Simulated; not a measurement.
System: Ga.

Space group Cmce.

```
Ga
1.0
     4.52300    0.00000    0.00000
     0.00000    7.66100    0.00000
     0.00000    0.00000    4.52400
Ga
8
Direct
  0.00000 0.15490 0.08100
  0.50000 0.65490 0.08100
  0.00000 0.34510 0.58100
  0.50000 0.84510 0.58100
  0.00000 0.84510 0.91900
  0.50000 0.34510 0.91900
  0.00000 0.65490 0.41900
  0.50000 0.15490 0.41900
```

These are results of DFT PBE, scalar-relativistic, plane waves, PAW, not measurements.

**Which states lie at the band edges, or at the Fermi level if it is a metal?**

The calculation finds no gap at the Fermi level. The states at the Fermi level: Ga 4p (80 %) and Ga 4s (15 %) by Löwdin projection on a minimal orbital set.

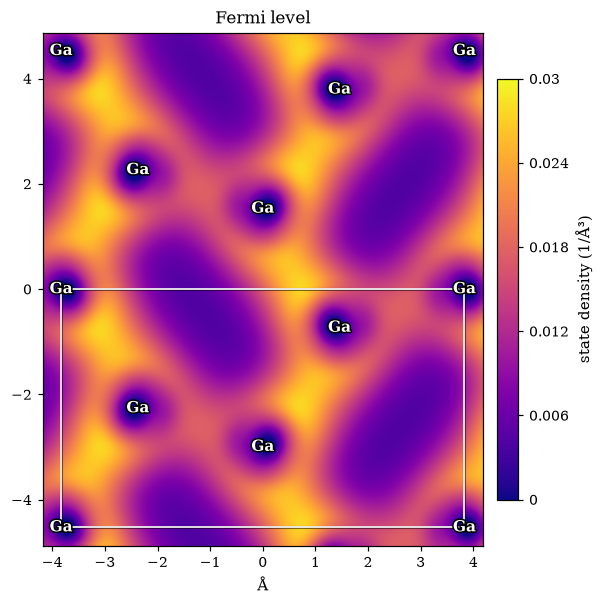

Computed densities of these states (window −0.25 to +0.25 eV about the Fermi level) on the (100) plane of the conventional cell.

The plotted fields are those of the smooth pseudo-waves, so they aren't physical inside the PAW spheres.

Of two timed runs behind this (inputs of 4 atoms), the shorter took 21 s of wall time and the longer 65 s, on one thread of Arm Neoverse V1. The hosts were shared with other jobs. The program was a development build.
